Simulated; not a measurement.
System: CO₂, space group Cmce (No. 64), 6 atoms in the primitive cell.

```cif
data_structure
_symmetry_space_group_name_H-M 'P 1'
_symmetry_Int_Tables_number 1
_cell_length_a 3.5563
_cell_length_b 3.5563
_cell_length_c 6.5872
_cell_angle_alpha 90.000
_cell_angle_beta 90.000
_cell_angle_gamma 84.335
_cell_volume 82.91
loop_
_atom_site_label
_atom_site_type_symbol
_atom_site_fract_x
_atom_site_fract_y
_atom_site_fract_z
_atom_site_occupancy
O1 O 0.30651 0.69349 0.60816 1
O2 O 0.69349 0.30651 0.39184 1
O3 O 0.19349 0.80651 0.10816 1
O4 O 0.80651 0.19349 0.89184 1
C1 C 0.50000 0.50000 0.50000 1
C2 C 0.00000 0.00000 0.00000 1
```

PBEsol, built-in PAW, no spin polarisation, no spin-orbit coupling, 8×8×4 k mesh, 420 eV cutoff, Fermi-Dirac smearing of 0.05 eV.

What will the band structure and density of states look like? The path is Γ–X–S–R–A–Z–Γ–Y–X1–A1–T–Y|Z–T.

The bands leave a gap. The gap along this path is 6.55 eV and indirect, from the valence-band top at Y to the conduction-band bottom at Γ; the smallest direct gap is 7.11 eV, at Γ. At X the top valence band lies only 0.01 eV lower. The top valence level at Y is a single band, not degenerate (spin aside). The top valence band spans 0.7 eV and the lowest conduction band 1.8 eV. The direct gaps are 8.64 eV at A1, 7.11 eV at Γ and 7.77 eV at X1.

The PAW data sets were made with another functional. LDA, GGA and most meta-GGA functionals understate gaps. The cell comes from a database of computed structures, and whether it is the stable form of this composition wasn't checked. In reduced coordinates of the cell that was run, X is (0.455, −0.455, 0), S is (0, −0.5, 0), R is (0, −0.5, −0.5), A is (0.455, −0.455, −0.5), Z is (0, 0, −0.5), Y is (−0.5, −0.5, 0), X1 is (−0.455, −0.545, 0), A1 is (−0.455, −0.545, −0.5) and T is (−0.5, −0.5, −0.5).

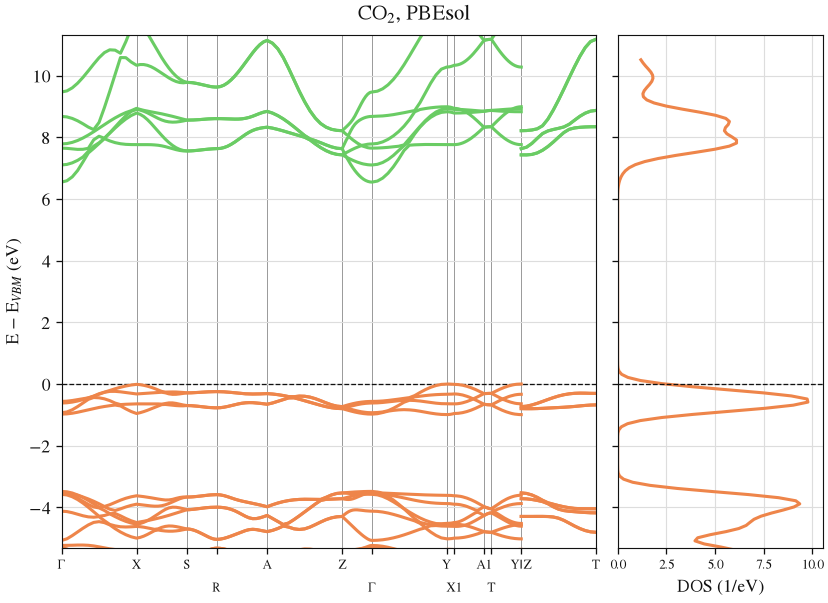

Band structure and density of states. Energies are counted from the top of the valence band. The DOS curve is built from the levels of the k mesh with Gaussians 0.55 eV wide, which also blur the band edges; ripples of that width can come from the mesh.

Cost: the PBEsol band structure behind this (6 atoms in its input) took 11 s of wall time on 2 threads of Arm Neoverse V1, with a peak memory of 0.43 GiB. The command was `dft run input.yaml --threads 2 --pin off --max-ram 5632MiB --backend cpu --events-out ev --progress --plain --runs-dir out`. The host was shared, and the program was a development build.
